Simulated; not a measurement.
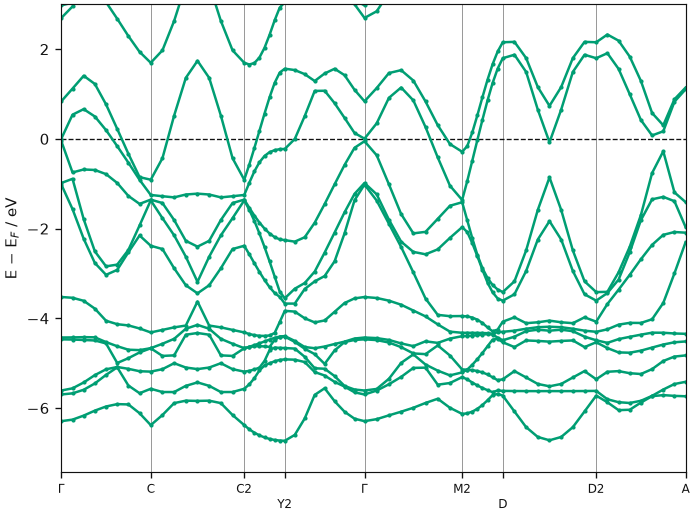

Describe the figure.

Band structure of Te2Au, space group C2/m, 3 atoms in the cell. DFT, PBE, PAW with the program's default frozen-core files, scalar-relativistic, no spin polarisation, 10×10×7 k mesh, 420 eV cutoff. Energies are counted from the Fermi level. The path runs straight from each named point to the next.

A metal: 2 bands cross the Fermi level along this path. At Y2 the nearest levels lie 0.22 eV below and 1.57 eV above the Fermi level.

Spin-orbit coupling is left out, which matters for Au.

Timing: the run behind this (3 atoms in its input) took 23 s (wall time) on one thread (processor not recorded). The program was a development build.
